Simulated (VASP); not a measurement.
Input of the run:

POSCAR:
```
InSb                                    
1.0
    0.0000000000      3.2601865216      3.2601865216
    3.2601865216      0.0000000000      3.2601865216
    3.2601865216      3.2601865216      0.0000000000
  In              Sb            
     1     1
Direct
     0.0000000000000000    0.0000000000000000    0.0000000000000000
     0.2500000000000000    0.2500000000000000    0.2500000000000000
```

INCAR.step1:
```
SYSTEM = InSb
PREC     = Accurate       ! precision mode
ENCUT    = 520            ! plane-wave cutoff, eV
EDIFF    = 1E-5           ! SCF threshold, eV
ISMEAR   = 0              ! smearing method
SIGMA    = 0.02           ! smearing width, eV
LREAL    = .False.        ! projectors in reciprocal space
LASPH    = .True.         ! aspherical terms in the spheres
NELM     = 60             ! most SCF steps
ALGO     = Normal         ! electronic algorithm
ISIF     = 2              ! what is computed and relaxed
LWAVE    = .True.         ! write WAVECAR
LCHARG   = .False.        ! write CHGCAR
GGA      = PE             ! functional
```

INCAR.step2:
```
SYSTEM = InSb
PREC     = Accurate       ! precision mode
ENCUT    = 520            ! plane-wave cutoff, eV
EDIFF    = 1E-7           ! SCF threshold, eV
ISMEAR   = 0              ! smearing method
SIGMA    = 0.02           ! smearing width, eV
LREAL    = .False.        ! projectors in reciprocal space
LASPH    = .True.         ! aspherical terms in the spheres
NELM     = 60             ! most SCF steps
ALGO     = Normal         ! electronic algorithm
ISIF     = 2              ! what is computed and relaxed
LWAVE    = .False.        ! write WAVECAR
LCHARG   = .False.        ! write CHGCAR
METAGGA  = MBJ            ! meta-GGA
ISTART   = 1
```

KPOINTS:
```
regular mesh
0
Gamma
  8 8 8
  0 0 0
```

KPOINTS_OPT:
```
path GXWKGLUWLK,UX
10
line-mode
reciprocal
 0.0000000000  0.0000000000  0.0000000000  G
 0.5000000000  0.0000000000  0.5000000000  X

 0.5000000000  0.0000000000  0.5000000000  X
 0.5000000000  0.2500000000  0.7500000000  W

 0.5000000000  0.2500000000  0.7500000000  W
 0.3750000000  0.3750000000  0.7500000000  K

 0.3750000000  0.3750000000  0.7500000000  K
 0.0000000000  0.0000000000  0.0000000000  G

 0.0000000000  0.0000000000  0.0000000000  G
 0.5000000000  0.5000000000  0.5000000000  L

 0.5000000000  0.5000000000  0.5000000000  L
 0.6250000000  0.2500000000  0.6250000000  U

 0.6250000000  0.2500000000  0.6250000000  U
 0.5000000000  0.2500000000  0.7500000000  W

 0.5000000000  0.2500000000  0.7500000000  W
 0.5000000000  0.5000000000  0.5000000000  L

 0.5000000000  0.5000000000  0.5000000000  L
 0.3750000000  0.3750000000  0.7500000000  K

 0.6250000000  0.2500000000  0.6250000000  U
 0.5000000000  0.0000000000  0.5000000000  X
```

System: zincblende InSb, space group F-43m, 2 atoms in the primitive cell.

Level of theory: TB-mBJ, VASP PAW PBE potentials, release 64 (In_d, Sb), no spin polarisation, no spin-orbit coupling, 8×8×8 k mesh, 520 eV cutoff; code VASP 6.6.1.

Predict the main features of the band structure. The path is Γ–X–W–K–Γ–L–U–W–L–K|U–X.

The material is gapped. The gap along this path is 0.39 eV and direct: both edges lie at Γ. Three bands meet at the valence-band top at Γ: it is triply degenerate (spin aside). The direct gaps are 1.96 eV at L, 3.84 eV at K and 0.39 eV at Γ.

The PAW data sets were made with another functional. Spin-orbit coupling is left out, which matters for Sb and In. This is a model potential built to give gaps, with no total energy. The cell was derived from a database entry in an earlier step, so it needn't be the measured one.

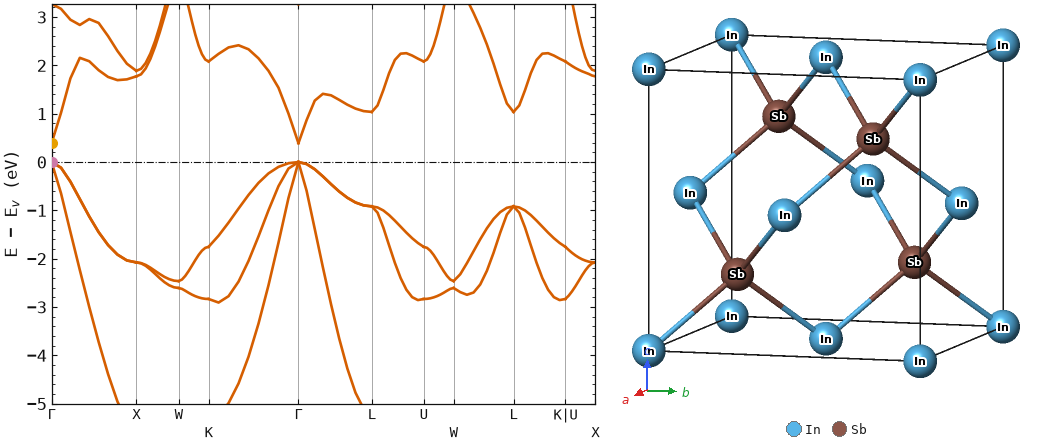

Band structure, beside the structure. Energies are counted from the top of the valence band.

The TB-mBJ band structure behind this (2 atoms in its input) needed 4.2 min of wall time on one MPI rank of Intel Xeon Platinum 8259CL (Skylake/Cascade Lake). Command: `mpirun -np 1 vasp_std > vasp.out`. The host was shared with other jobs, which can slow a run.
